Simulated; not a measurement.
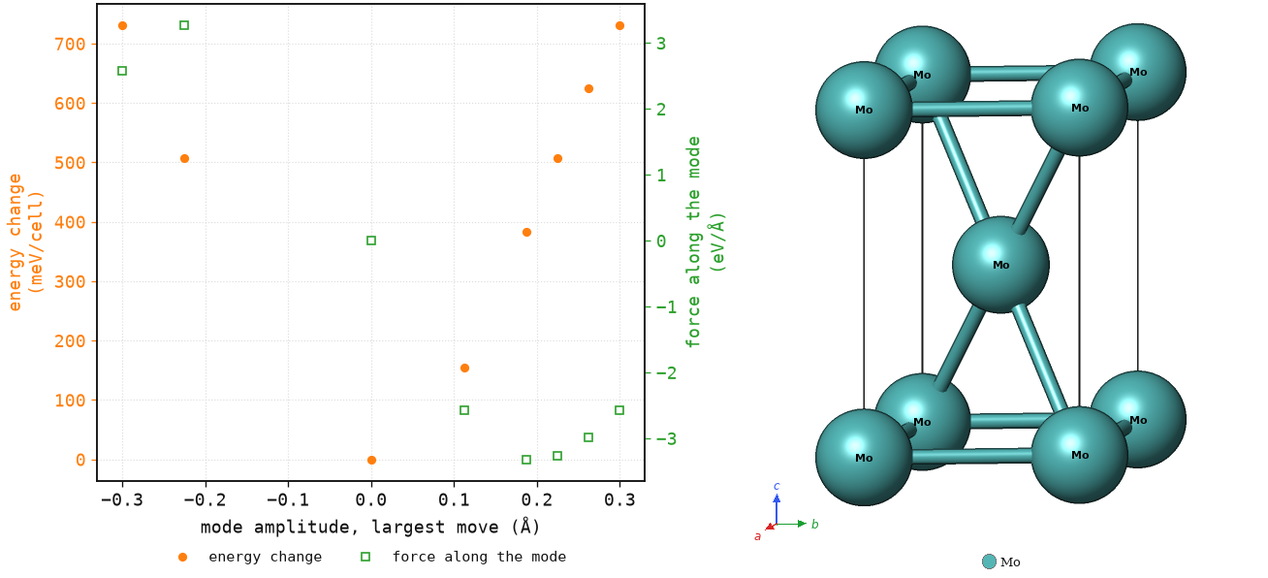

The plot gives the computed energy change and force along the mode against mode amplitude for Mo, space group Im-3m (No. 229). The cell is drawn beside the plot.

Structure:
```xyz
2
Lattice="-1.5802 1.5802 1.5802 1.5802 -1.5802 1.5802 3.1604 3.1604 0.0000" Properties=species:S:1:pos:R:3 pbc="T T T"
Mo    0.0000    0.0000    0.0000
Mo    1.5802    1.5802    1.5802
```

Displacement pattern for amplitude 1 (x, y, z for each atom, in the order of the cell):
```json
{"atom": "Mo1", "x": "0.71", "y": "-0.71", "z": "0.00"}
{"atom": "Mo2", "x": "-0.71", "y": "0.71", "z": "0.00"}
```

Calculation: a normal mode of the cell frozen into a crystal at growing amplitude, by plane-wave density functional theory with PAW datasets, free energies less that of the undisturbed cell; scalar-relativistic. Level: PBE, no spin polarisation.

```json
{"setting": "wave cutoff", "value": "420 eV"}
{"setting": "k mesh", "value": "24×24×14"}
{"setting": "occupations", "value": "Gaussian"}
{"setting": "smearing width", "value": "0.15 eV"}
{"setting": "k shift", "value": "(0, 0, 0) (mesh steps)"}
{"setting": "start", "value": "relaxed"}
```

The points at mode amplitude −0.225, −0.075, 0.15 and 0.3 follow from computed ones by symmetry.

The points at mode amplitude −0.1500 Å, −0.0750 Å, 0.0375 Å, 0.0750 Å and 0.1500 Å are left out of the plot. What values does the calculation give there?

```json
{"mode amplitude, largest move (Å)": "-0.1500", "energy change (meV/cell)": "262.3", "force along the mode (eV/Å)": "3.10"}
{"mode amplitude, largest move (Å)": "-0.0750", "energy change (meV/cell)": "71.4", "force along the mode (eV/Å)": "1.85"}
{"mode amplitude, largest move (Å)": "0.0375", "energy change (meV/cell)": "18.2", "force along the mode (eV/Å)": "-0.96"}
{"mode amplitude, largest move (Å)": "0.0750", "energy change (meV/cell)": "71.4", "force along the mode (eV/Å)": "-1.85"}
{"mode amplitude, largest move (Å)": "0.1500", "energy change (meV/cell)": "262.3", "force along the mode (eV/Å)": "-3.10"}
```

Time and hardware: 8 of the runs behind this (PBE single point; inputs of 2 atoms) took 15 to 23 s of wall time each (median 16 s), on 2 threads of Arm Neoverse V1. Launch command: `dft run input.yaml --threads 2 --pin off --max-ram 5120MiB --backend cpu --events-out ev --progress --plain --runs-dir out`. The hosts were shared with other jobs. The program was a development build.
